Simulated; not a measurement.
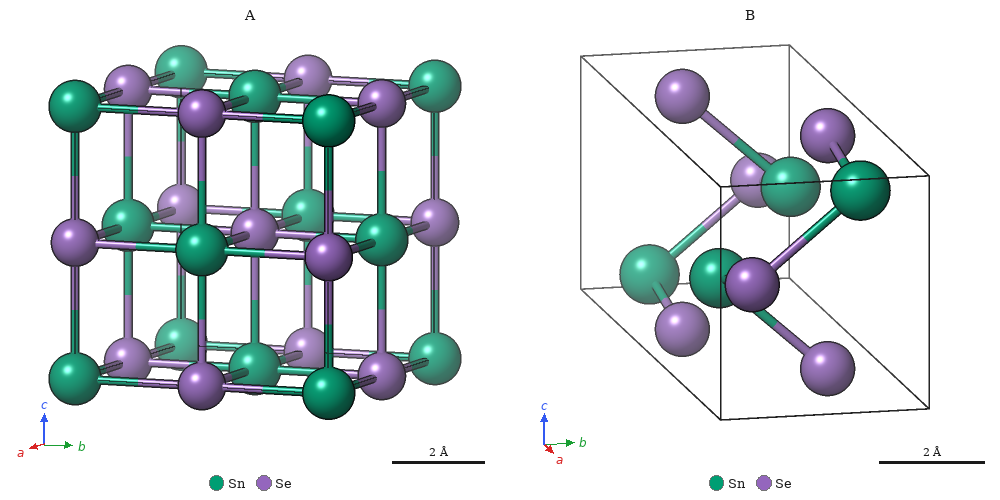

Two structures of SnSe, each relaxed (cell and atoms) at zero pressure; conventional cells in solid outline, small ones repeated, each panel with its own scale. Alike in all runs: unnamed code; functional r2SCAN; dispersion D3(BJ); potentials built-in PAW; cutoff 500 eV; occupations fermi-dirac, width 0.05 eV; no spin polarisation; no spin-orbit coupling.

**Give the type and space group of each panel.**

A: rock salt (NaCl type), Fm-3m; B: 8 atoms a cell on a primitive orthorhombic lattice, Pnma.

**Which of these is lowest in energy, and how far above it do the others lie?**

B, then A (+39 meV/atom), static energies at zero smearing.

**Collect the results in a table.**

| panel | space group | E − E(lowest) (meV/atom) | volume (Å³/atom) | gap (eV) |
| --- | --- | --- | --- | --- |
| B | Pnma | 0 | 27.2 | 0.91 |
| A | Fm-3m | 39 | 26.7 | 0.55 |

The starts are database entries or structure types tried for this composition, and the most stable form need not be among them. Approximate functionals can misorder forms that lie within a few tens of meV/atom, as they do the rutile and anatase forms of TiO₂. Gaps are the least found among the computed k-points; where the band edges lie elsewhere, the true gap is smaller, at times by an eV.

Caveat: the plane-wave basis is chosen anew once the cell has moved, so the energies of steps on either side of that aren't comparable; semilocal functionals give gaps below the measured ones.

Cost: of two timed runs behind this (r2SCAN+D3(BJ) cell relaxation; inputs of 2 to 8 atoms), the shorter took 9 s of wall time and the longer 3.6 min, on 2 threads of Arm Neoverse V1. Launch command: `dft run input.yaml --threads 2 --pin off --max-ram 5120MiB --backend cpu --events-out ev --progress --plain --runs-dir out`. The hosts were shared, and the program was a development build.
